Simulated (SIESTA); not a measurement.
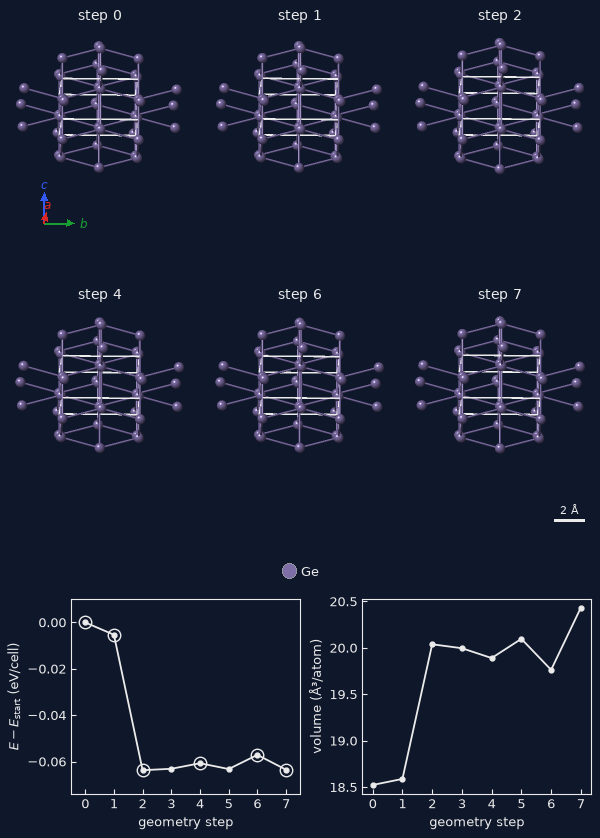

Frames of a relaxation of solid Ge (set up in I4_1/amd), marked on the history of the run. A ball-and-stick model of the conventional cell (2 times the calculation's cell), seen from a free direction. Lengths and directions refer to the drawn axes.

The run lets cell and atoms move.

Method: Kohn-Sham DFT of a periodic cell, PBE, PseudoDojo 0.4 standard, converted to PSML in SIESTA.

Input
```
SystemName                      Ge
SystemLabel                     Ge
NumberOfSpecies                 1
NumberOfAtoms                   2
%block ChemicalSpeciesLabel
  1  32 Ge
%endblock ChemicalSpeciesLabel

LatticeConstant                 1.0 Ang
%block LatticeVectors
    -2.5744897190     2.5744897190     1.3974126432
     2.5744897190    -2.5744897190     1.3974126432
     2.5744897190     2.5744897190    -1.3974126432
%endblock LatticeVectors
AtomicCoordinatesFormat         Fractional
%block AtomicCoordinatesAndAtomicSpecies
     0.5000000000     0.5000000000     0.0000000000  1  Ge
     0.2500000000     0.7500000000     0.5000000000  1  Ge
%endblock AtomicCoordinatesAndAtomicSpecies

%block kgrid.MonkhorstPack
    8   0   0  0.0
    0   8   0  0.0
    0   0   8  0.0
%endblock kgrid.MonkhorstPack
XC.Functional                   GGA
XC.Authors                      PBE
PAO.BasisSize                   DZP
PAO.EnergyShift                 0.002 Ry
Mesh.Cutoff                     1200 Ry
OccupationFunction              FD
ElectronicTemperature           0.05 eV
MaxSCFIterations                120
SCF.MustConverge                false
SCF.Mixer.Method                Pulay
SCF.Mixer.Weight                0.25
SCF.Mixer.History               8
SCF.DM.Tolerance                5.0e-05
SCF.H.Tolerance                 1.0e-03 eV
WriteForces                     true
Charge.Mulliken                 end
MD.TypeOfRun                    Broyden
MD.Steps                        40
MD.MaxForceTol                  0.01 eV/Ang
MD.MaxDispl                     0.1 Ang
WriteCoorStep                   true
AtomCoorFormatOut               Fractional
MD.VariableCell                 true
MD.MaxStressTol                 0.05 GPa
```

Command:
```bash
siesta Ge.fdf > Ge.out 2>&1
```

Q: Describe the path.

A: The run was cut off at its time limit before it had confirmed the relaxation, so the last structure need not be the relaxed one. No atom moves by more than 0.005 Å relative to the cell. The drawn cell changes as follows: a = b 5.149 → 5.288 Å (+2.7 %), c 2.795 → 2.923 Å (+4.6 %); the volume changes by +10.3 %. Some distances before and after: Ge–Ge 2.795 → 2.923 Å, Ge–Ge 2.668 → 2.743 Å. The space group stays I4_1/amd (No. 141). After 7 geometry steps the energy has fallen by 63.5 meV per cell of the calculation. The pressure goes from 6.14 to −0.75 GPa. The run took 27 min on 1 thread of Intel(R) Xeon(R) Platinum 8488C (Sapphire Rapids) (shared host), peak memory 1.3 GiB. From step 0 to 1: volume +0.4 %, energy −5.3 meV per cell of the calculation. From step 1 to 2: volume +7.8 %, energy −58.4 meV per cell of the calculation. From step 2 to 4: volume −0.7 %, energy +3.0 meV per cell of the calculation. From step 4 to 6: volume −0.6 %, energy +3.6 meV per cell of the calculation. From step 6 to 7: volume +3.4 %, energy −6.4 meV per cell of the calculation.

```csv
step,"E − E(0), meV/atom","largest force component, eV/Å","pressure, GPa","volume, Å³/atom"
0,0.00,0.0000,6.14,18.524
1,-2.65,0.0000,5.85,18.589
2,-31.85,0.0001,0.58,20.039
3,-31.55,0.0001,0.70,19.997
4,-30.35,0.0003,1.02,19.891
5,-31.60,0.0006,0.37,20.097
6,-28.55,0.0004,1.42,19.764
7,-31.75,0.0007,-0.75,20.433
```
